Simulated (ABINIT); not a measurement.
Run report: TaRu, phonon calculation (part 2 of 2)

Continued. System: TaRu (Pm-3m, 2 atoms in the cell). Method: Kohn-Sham DFT of a periodic cell, PBE, JTH PAW PBE v2.0, no spin polarisation (ABINIT 10.8.3); cutoff 435.38 eV, 10×10×10 k-mesh, methfessel-paxton of 0.136 eV. The structure derives from an entry of the Crystallography Open Database.

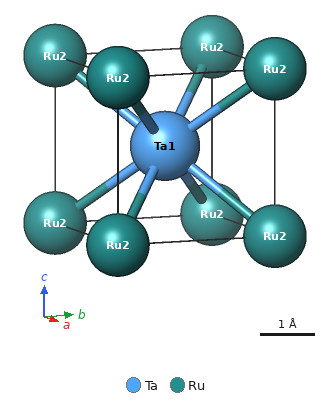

*The structure as given in the input (ball-and-stick view of the cell of the calculation, seen slightly off an axis; atoms are numbered from 1 in the order of the input).*

### The program's output, continued
```
-Cartesian components of stress tensor (GPa)         [Pressure= -3.6815E+00 GPa]
- sigma(1 1)=  3.68146137E+00  sigma(3 2)=  0.00000000E+00
- sigma(2 2)=  3.68146137E+00  sigma(3 1)=  0.00000000E+00
- sigma(3 3)=  3.68146137E+00  sigma(2 1)=  0.00000000E+00

================================================================================
== DATASET  2 ==================================================================

--- !DatasetInfo
iteration_state: {dtset: 2, }
dimensions: {natom: 2, nkpt: 504, mband: 23, nsppol: 1, nspinor: 1, nspden: 1, mpw: 691, }
cutoff_energies: {ecut:  16.0, pawecutdg:  32.0, }
electrons: {nelect:   2.90000000E+01, charge:   0.00000000E+00, occopt:   6.00000000E+00, tsmear:   4.99791000E-03, }
meta: {optdriver: 1, rfphon: 1, }
...

 mkfilename : getwfk/=0, take file _WFK from output of DATASET   1.

 Exchange-correlation functional for the present dataset will be:
  GGA: Perdew-Burke-Ernzerhof functional - ixc=11
  J.P.Perdew, K.Burke, M.Ernzerhof, PRL 77, 3865 (1996)

 Real(R)+Recip(G) space primitive vectors, cartesian coordinates (Bohr,Bohr^-1):
 R(1)=  6.0225572  0.0000000  0.0000000  G(1)=  0.1660424  0.0000000  0.0000000
 R(2)=  0.0000000  6.0225572  0.0000000  G(2)=  0.0000000  0.1660424  0.0000000
 R(3)=  0.0000000  0.0000000  6.0225572  G(3)=  0.0000000  0.0000000  0.1660424
 Unit cell volume ucvol=  2.1844534E+02 bohr^3
 Angles (23,13,12)=  9.00000000E+01  9.00000000E+01  9.00000000E+01 degrees
 setup1 : take into account q-point for computing boxcut.

 Coarse grid specifications (used for wave-functions):

 getcut: wavevector=  0.0000  0.0000  0.0000  ngfft=  24  24  24
         ecut(hartree)=     16.000   => boxcut(ratio)=   2.21312

 getcut : COMMENT -
  Note that boxcut > 2.2 ; recall that boxcut=Gcut(box)/Gcut(sphere) = 2
  is sufficient for exact treatment of convolution.
  Such a large boxcut is a waste : you could raise ecut
  e.g. ecut=   19.591621 Hartrees makes boxcut=2

 Fine grid specifications (used for densities):

 getcut: wavevector=  0.0000  0.0000  0.0000  ngfft=  32  32  32
         ecut(hartree)=     32.000   => boxcut(ratio)=   2.08655
--------------------------------------------------------------------------------

 ==>  initialize data related to q vector <==

 The list of irreducible perturbations for this q vector is:
    1)    idir= 1    ipert=   1
    2)    idir= 1    ipert=   2

================================================================================

 The perturbation idir=   2  ipert=   1 is
 symmetric of a previously calculated perturbation.
 So, its SCF calculation is not needed.

 The perturbation idir=   3  ipert=   1 is
 symmetric of a previously calculated perturbation.
 So, its SCF calculation is not needed.

 The perturbation idir=   2  ipert=   2 is
 symmetric of a previously calculated perturbation.
 So, its SCF calculation is not needed.

 The perturbation idir=   3  ipert=   2 is
 symmetric of a previously calculated perturbation.
 So, its SCF calculation is not needed.

--------------------------------------------------------------------------------
 Perturbation wavevector (in red.coord.)   0.000000  0.000000  0.000000
 Perturbation : displacement of atom   1   along direction   1
 Found     8 symmetries that leave the perturbation invariant.
 symkpt : the number of k-points, thanks to the symmetries,
 is reduced to   126 .

--------------------------------------------------------------------------------

--------------------------------------------------------------------------------

 dfpt_looppert : total number of electrons, from k and k+q
  fully or partially occupied states are    2.900000E+01 and    2.900000E+01.
 Initialisation of the first-order wave-functions :
  ireadwf=   0

--- !BeginCycle
iteration_state: {dtset: 2, }
solver: {iscf: 7, nstep: 80, nline: 4, wfoptalg: 10, }
tolerances: {tolvrs: 1.00E-08, }
...

     iter   2DEtotal(Ha)        deltaE(Ha) residm    vres2
-ETOT  1   758.47444219202      1.270E+03 2.925E+01 1.695E+06
 ETOT  2   14.171614780481     -7.443E+02 2.068E+01 3.260E+04
 ETOT  3   2.1587824959368     -1.201E+01 9.752E-01 1.105E+03
 ETOT  4   1.7417773564144     -4.170E-01 3.296E+00 1.620E+01
 ETOT  5   1.7349987682519     -6.779E-03 2.676E-01 1.704E+00
 ETOT  6   1.7359541637516      9.554E-04 9.298E-01 3.169E+00
 ETOT  7   1.7340311204751     -1.923E-03 8.694E-02 7.165E-02
 ETOT  8   1.7340277484693     -3.372E-06 2.878E-01 7.956E-02
 ETOT  9   1.7339768065308     -5.094E-05 2.788E-02 1.169E-04
 ETOT 10   1.7339771827740      3.762E-07 8.985E-02 7.732E-04
 ETOT 11   1.7339766924547     -4.903E-07 8.869E-03 4.155E-07
 ETOT 12   1.7339766972741      4.819E-09 2.818E-02 9.779E-06
 ETOT 13   1.7339766915306     -5.744E-09 2.816E-03 3.936E-08
 ETOT 14   1.7339766914602     -7.037E-11 8.875E-03 7.101E-08
 ETOT 15   1.7339766914497     -1.046E-11 8.947E-04 2.051E-10

 At SCF step   15       vres2   =  2.05E-10 < tolvrs=  1.00E-08 =>converged.
================================================================================

 ----iterations are completed or convergence reached----

 Mean square residual over all n,k,spin=   33.817E-08; max=  89.468E-05

 2DEtotal=    0.1733976691E+01 Ha. Also 2DEtotal=    0.471839094926E+02 eV
    (2DErelax=    5.1368591605E+02 Ha. 2DEnonrelax=   -5.1195193936E+02 Ha)
    (  non-var. 2DEtotal :    1.7338667163E+00 Ha)

--------------------------------------------------------------------------------
 Perturbation wavevector (in red.coord.)   0.000000  0.000000  0.000000
 Perturbation : displacement of atom   2   along direction   1
 Found     8 symmetries that leave the perturbation invariant.
 symkpt : the number of k-points, thanks to the symmetries,
 is reduced to   126 .

--------------------------------------------------------------------------------

--------------------------------------------------------------------------------

 dfpt_looppert : total number of electrons, from k and k+q
  fully or partially occupied states are    2.900000E+01 and    2.900000E+01.
 Initialisation of the first-order wave-functions :
  ireadwf=   0

--- !BeginCycle
iteration_state: {dtset: 2, }
solver: {iscf: 7, nstep: 80, nline: 4, wfoptalg: 10, }
tolerances: {tolvrs: 1.00E-08, }
...

     iter   2DEtotal(Ha)        deltaE(Ha) residm    vres2
-ETOT  1   1617.8564537320      4.706E+03 1.970E+01 3.664E+06
 ETOT  2   40.422990665351     -1.577E+03 8.277E+00 7.273E+04
 ETOT  3   1.9449312564500     -3.848E+01 1.227E+01 8.044E+02
 ETOT  4   1.6599539915531     -2.850E-01 1.290E+00 5.422E+01
 ETOT  5   1.6431019655864     -1.685E-02 3.971E+00 6.719E-01
 ETOT  6   1.6431261415544      2.418E-05 3.979E-01 9.149E-01
 ETOT  7   1.6426067039145     -5.194E-04 1.213E+00 4.967E-02
 ETOT  8   1.6425879454426     -1.876E-05 1.271E-01 2.572E-02
 ETOT  9   1.6425707223614     -1.722E-05 3.897E-01 5.657E-04
 ETOT 10   1.6425704872889     -2.351E-07 4.082E-02 2.648E-04
 ETOT 11   1.6425703197690     -1.675E-07 1.256E-01 8.371E-06
 ETOT 12   1.6425703139092     -5.860E-09 1.318E-02 6.285E-07
 ETOT 13   1.6425703136336     -2.756E-10 4.062E-02 8.749E-08
 ETOT 14   1.6425703135754     -5.821E-11 4.266E-03 3.653E-10

 At SCF step   14       vres2   =  3.65E-10 < tolvrs=  1.00E-08 =>converged.
================================================================================

 ----iterations are completed or convergence reached----

 Mean square residual over all n,k,spin=   16.302E-07; max=  42.657E-04

 2DEtotal=    0.1642570314E+01 Ha. Also 2DEtotal=    0.446966152389E+02 eV
    (2DErelax=    3.0895229652E+03 Ha. 2DEnonrelax=   -3.0878803948E+03 Ha)
    (  non-var. 2DEtotal :    1.6423363064E+00 Ha)

================================================================================

 ---- first-order wavefunction calculations are completed ----

 ==> Compute Derivative Database <==

  Dynamical matrix, in cartesian coordinates,
   if specified in the inputs, asr has been imposed
     j1       j2             matrix element
  dir pert dir pert     real part    imaginary part

   1    1   1    1         0.0455497052         0.0000000000
   1    1   1    2        -0.0455497052         0.0000000000

   2    1   2    1         0.0455497052         0.0000000000
   2    1   2    2        -0.0455497052         0.0000000000

   3    1   3    1         0.0455497052         0.0000000000
   3    1   3    2        -0.0455497052         0.0000000000

   1    2   1    1        -0.0455480951         0.0000000000
   1    2   1    2         0.0455480951         0.0000000000

   2    2   2    1        -0.0455480951         0.0000000000
   2    2   2    2         0.0455480951         0.0000000000

   3    2   3    1        -0.0455480951         0.0000000000
   3    2   3    2         0.0455480951         0.0000000000

  Phonon wavevector (reduced coordinates) :  0.00000  0.00000  0.00000
 Phonon energies in Hartree :
   0.000000E+00  0.000000E+00  0.000000E+00  6.207379E-04  6.207379E-04
   6.207379E-04
 Phonon frequencies in cm-1    :
   0.000000E+00  0.000000E+00  0.000000E+00  1.362362E+02  1.362362E+02
   1.362362E+02

== END DATASET(S) ==============================================================
================================================================================

 -outvars: echo values of variables after computation  --------
            acell      6.0225571633E+00  6.0225571633E+00  6.0225571633E+00 Bohr
           etotal1    -1.5468329626E+02
           etotal2     1.6425703136E+00
            fcart1    -0.0000000000E+00 -0.0000000000E+00 -0.0000000000E+00
                      -0.0000000000E+00 -0.0000000000E+00 -0.0000000000E+00
            fcart2     0.0000000000E+00  0.0000000000E+00  0.0000000000E+00
                       0.0000000000E+00  0.0000000000E+00  0.0000000000E+00
           strten1     1.2513032875E-04  1.2513032875E-04  1.2513032875E-04
                       0.0000000000E+00  0.0000000000E+00  0.0000000000E+00
           strten2     0.0000000000E+00  0.0000000000E+00  0.0000000000E+00
                       0.0000000000E+00  0.0000000000E+00  0.0000000000E+00
           xangst      1.5935000000E+00  1.5935000000E+00  1.5935000000E+00
                       0.0000000000E+00  0.0000000000E+00  0.0000000000E+00
             xred      5.0000000000E-01  5.0000000000E-01  5.0000000000E-01
                       0.0000000000E+00  0.0000000000E+00  0.0000000000E+00
 Calculation completed.
```

### File anaddb.abo
```
.Version 10.8.3 of ANADDB
================================================================================

 -outvars_anaddb: echo values of input variables ----------------------

 Miscellaneous information :
       eivec         1
         asr         1
      chneut         0
 First list of wavevector (reduced coord.) :
       nph1l         1
       qph1l
                     0.00000000E+00  0.00000000E+00  0.00000000E+00    1.000E+00

================================================================================

 read the DDB information and perform some checks

  ==== Info on the Cryst% object ====
 Real(R)+Recip(G) space primitive vectors, cartesian coordinates (Bohr,Bohr^-1):
 R(1)=  6.0225572  0.0000000  0.0000000  G(1)=  0.1660424  0.0000000  0.0000000
 R(2)=  0.0000000  6.0225572  0.0000000  G(2)=  0.0000000  0.1660424  0.0000000
 R(3)=  0.0000000  0.0000000  6.0225572  G(3)=  0.0000000  0.0000000  0.1660424
 Unit cell volume ucvol=  2.1844534E+02 bohr^3
 Angles (23,13,12)=  9.00000000E+01  9.00000000E+01  9.00000000E+01 degrees
 Time-reversal symmetry is present
 Reduced atomic positions [iatom, xred, symbol]:
    1)    0.5000000  0.5000000  0.5000000  Ta
    2)    0.0000000  0.0000000  0.0000000  Ru

 DDB file with 3 blocks has been read.

================================================================================

 Treat the first list of vectors

  Phonon wavevector (reduced coordinates) :  0.00000  0.00000  0.00000
 Phonon energies in Hartree :
   0.000000E+00  0.000000E+00  0.000000E+00  6.207379E-04  6.207379E-04
   6.207379E-04
 Phonon frequencies in cm-1    :
   0.000000E+00  0.000000E+00  0.000000E+00  1.362362E+02  1.362362E+02
   1.362362E+02

 Eigendisplacements
 (will be given, for each mode : in cartesian coordinates
   for each atom the real part of the displacement vector,
   then the imaginary part of the displacement vector - absolute values smaller than 1.0d-7 are set to zero)
  Mode number    1   Energy    0.000000E+00
 Attention : low frequency mode.
   (Could be unstable or acoustic mode)
   1  0.00000000E+00  0.00000000E+00  1.39469377E-03
      0.00000000E+00  0.00000000E+00  0.00000000E+00
   2  0.00000000E+00  0.00000000E+00  1.39471842E-03
      0.00000000E+00  0.00000000E+00  0.00000000E+00
  Mode number    2   Energy    0.000000E+00
 Attention : low frequency mode.
   (Could be unstable or acoustic mode)
   1  0.00000000E+00  1.39469377E-03  0.00000000E+00
      0.00000000E+00  0.00000000E+00  0.00000000E+00
   2  0.00000000E+00  1.39471842E-03  0.00000000E+00
      0.00000000E+00  0.00000000E+00  0.00000000E+00
  Mode number    3   Energy    0.000000E+00
 Attention : low frequency mode.
   (Could be unstable or acoustic mode)
   1  1.39469377E-03  0.00000000E+00  0.00000000E+00
      0.00000000E+00  0.00000000E+00  0.00000000E+00
   2  1.39471842E-03  0.00000000E+00  0.00000000E+00
      0.00000000E+00  0.00000000E+00  0.00000000E+00
  Mode number    4   Energy    6.207379E-04
   1  0.00000000E+00  0.00000000E+00  1.04236758E-03
      0.00000000E+00  0.00000000E+00  0.00000000E+00
   2  0.00000000E+00  0.00000000E+00 -1.86614120E-03
      0.00000000E+00  0.00000000E+00  0.00000000E+00
  Mode number    5   Energy    6.207379E-04
   1  0.00000000E+00  1.04236758E-03  0.00000000E+00
      0.00000000E+00  0.00000000E+00  0.00000000E+00
   2  0.00000000E+00 -1.86614120E-03  0.00000000E+00
      0.00000000E+00  0.00000000E+00  0.00000000E+00
  Mode number    6   Energy    6.207379E-04
   1  1.04236758E-03  0.00000000E+00  0.00000000E+00
      0.00000000E+00  0.00000000E+00  0.00000000E+00
   2 -1.86614120E-03  0.00000000E+00  0.00000000E+00
      0.00000000E+00  0.00000000E+00  0.00000000E+00

 Analysis of degeneracies and characters (maximum tolerance=1.00E-06 a.u.)
 For each vibration mode, or group of modes if degenerate,
 the characters are given for each symmetry operation (see the list in the log file).
 Symmetry characters of vibration mode #   1
       degenerate with vibration modes #   2 to    3
  3.0 -3.0 -1.0  1.0 -1.0  1.0 -1.0  1.0  1.0 -1.0 -1.0  1.0  1.0 -1.0 -1.0  1.0
 -0.0  0.0 -0.0  0.0  0.0 -0.0  0.0 -0.0  1.0 -1.0 -1.0  1.0 -1.0  1.0  1.0 -1.0
 -0.0  0.0  0.0 -0.0  0.0 -0.0 -0.0  0.0  1.0 -1.0  1.0 -1.0 -1.0  1.0 -1.0  1.0
 Symmetry characters of vibration mode #   4
       degenerate with vibration modes #   5 to    6
  3.0 -3.0 -1.0  1.0 -1.0  1.0 -1.0  1.0  1.0 -1.0 -1.0  1.0  1.0 -1.0 -1.0  1.0
  0.0 -0.0  0.0 -0.0 -0.0  0.0 -0.0  0.0  1.0 -1.0 -1.0  1.0 -1.0  1.0  1.0 -1.0
  0.0 -0.0 -0.0  0.0 -0.0  0.0  0.0 -0.0  1.0 -1.0  1.0 -1.0 -1.0  1.0 -1.0  1.0

================================================================================

 anaddb : the run completed successfully.
```

The run was set up as follows.

### The input
```
# Datasets
ndtset 2

# Pseudopotentials
pp_dirpath "./"
pseudos "Ta.GGA_PBE-JTH.xml, Ru.GGA_PBE-JTH.xml"

# Structure
acell 3.187 3.187 3.187 Angstrom
rprim
     1.0000000000     0.0000000000     0.0000000000
     0.0000000000     1.0000000000     0.0000000000
     0.0000000000     0.0000000000     1.0000000000
ntypat 2
znucl 73 44
natom 2
typat 1 2
xred
            1/2            1/2            1/2
            0.0            0.0            0.0

# Plane-wave basis
ecut 16.0
pawecutdg 32.0
pawxcdev 0

# k points
ngkpt 10 10 10
nshiftk 1
shiftk 0.0 0.0 0.0

# Exchange and correlation
ixc 11

# Bands and occupations
nband 23
occopt 6
tsmear 0.00499791

# SCF cycle
nstep 80

# Output
prteig 0
prtebands 0
prtwf 0
prtden 0
prtpot 0

# Dataset 1: ground state
kptopt1 1
tolvrs1 1.0e-11
prtwf1 1
tolwfr1 1.0e-14
nbdbuf1 4
nline1 6

# Dataset 2: response at q = 0 to atomic displacements
rfphon2 1
rfatpol2 1 2
rfdir2 1 1 1
getwfk2 1
kptopt2 2
nqpt2 1
qpt2 0.0 0.0 0.0
tolvrs2 1.0e-8
```

### File mrgddb.in
```
merged_DDB
TaRu
2
runo_DS1_DDB
runo_DS2_DDB
```

### File anaddb.abi
```
ddb_filepath "merged_DDB"
output_file "anaddb.abo"
outdata_prefix "ana"
asr 1
chneut 0
dipdip 0
dieflag 0
enunit 0
eivec 1
nph1l 1
qph1l 0.0 0.0 0.0 1.0
```

Command:
```bash
abinit run.abi > log 2>&1
mrgddb < mrgddb.in > mrgddb.log 2>&1
anaddb anaddb.abi > anaddb.log 2>&1
```

### Key numbers

```csv
quantity,value
outcome,converged
space group (tolerance 0.01 Å),Pm-3m (221)
electrons treated,29
free energy,−4209.1469 eV
Fermi energy of the self-consistent step,7.513 eV
gap on the k-point mesh,none (metallic)
pressure,−3.68 GPa
largest force (length of the vector),under 0.001 eV/Å
hardware,"1 thread of AMD EPYC (Zen 3), 64 GiB of memory available, shared host"
```

### Remarks

Points of doubt noted for this run: cutoff too low for stress. Spin–orbit coupling is left out, which matters for Ta.
